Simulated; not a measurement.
```yaml
crystal:
  lattice:
    - [5.46710, 0.00000, 0.00000]
    - [0.00000, 5.46710, 0.00000]
    - [0.00000, 0.00000, 5.46710]
  atoms:
    - { symbol: K, position: [0.50000, 0.00000, 0.00000] }
    - { symbol: K, position: [0.00000, 0.00000, 0.50000] }
    - { symbol: K, position: [0.00000, 0.50000, 0.00000] }
    - { symbol: S, position: [0.50000, 0.50000, 0.50000] }
    - { symbol: O, position: [0.34211, 0.34211, 0.65789] }
    - { symbol: O, position: [0.34211, 0.65789, 0.34211] }
    - { symbol: O, position: [0.65789, 0.34211, 0.34211] }
    - { symbol: O, position: [0.65789, 0.65789, 0.65789] }
    - { symbol: F, position: [0.00000, 0.00000, 0.00000] }
```

Space group P-43m. The cell comes from a database of computed structures, not from a measurement.

The calculation used DFT PBEsol, scalar-relativistic, plane waves, PAW.

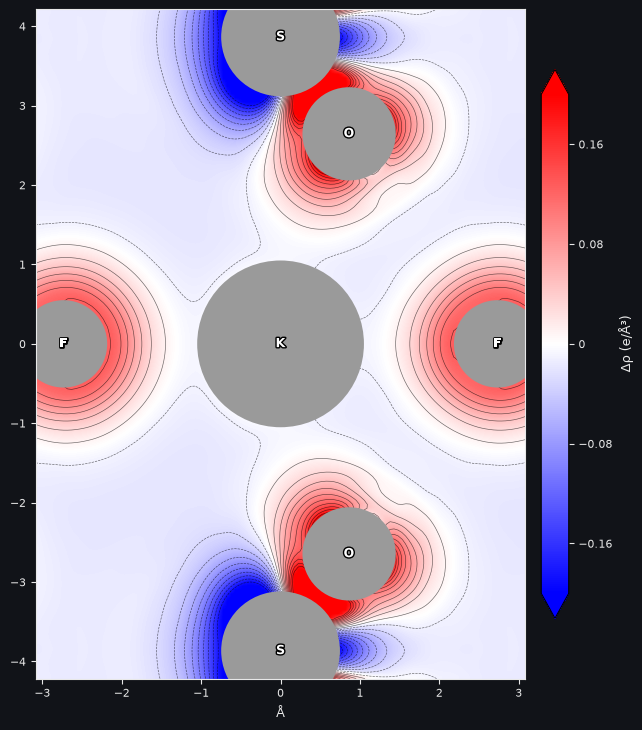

K₃SO₄F. Bonding charge density, ρ(crystal) − Σ ρ(neutral atoms): a map on the (11̄0) plane of the conventional cell, with grey discs over the atomic cores. Cores are masked to 1.0 Å (K), 0.7 Å (S), 0.6 Å (O) and 0.6 Å (F).

Core electrons are frozen (PAW), so the fields are smoothed inside the atomic spheres.

Q: Read the map: where is density gained and where lost?

A: O–S (1.50 Å): Δρ is +0.45 e/Å³ at the midpoint, where it peaks: bond charge of a polar bond.
F–K (2.73 Å): Δρ is about zero at the midpoint, so little or no bond charge builds up halfway.
K–O (2.78 Å): Δρ is about zero at the midpoint, so little or no bond charge builds up halfway.
Over the whole cell, outside the masked cores, the largest gain, 0.47 e/Å³, lies 0.7 Å from an oxygen nucleus and 0.9 Å from a sulfur one, and the largest loss lies at the edge of the masked core of S.
The rearranged charge, half the integral of |Δρ|, is about 0.25 e an atom.
Bader charges: K +0.87, S +3.82, O −1.39 and F −0.86 e.

The run took 2.2 min on 2 threads of Intel(R) Xeon(R) Processor @ 2.50GHz (Skylake/Cascade Lake), on a shared host, peak memory 0.46 GiB.
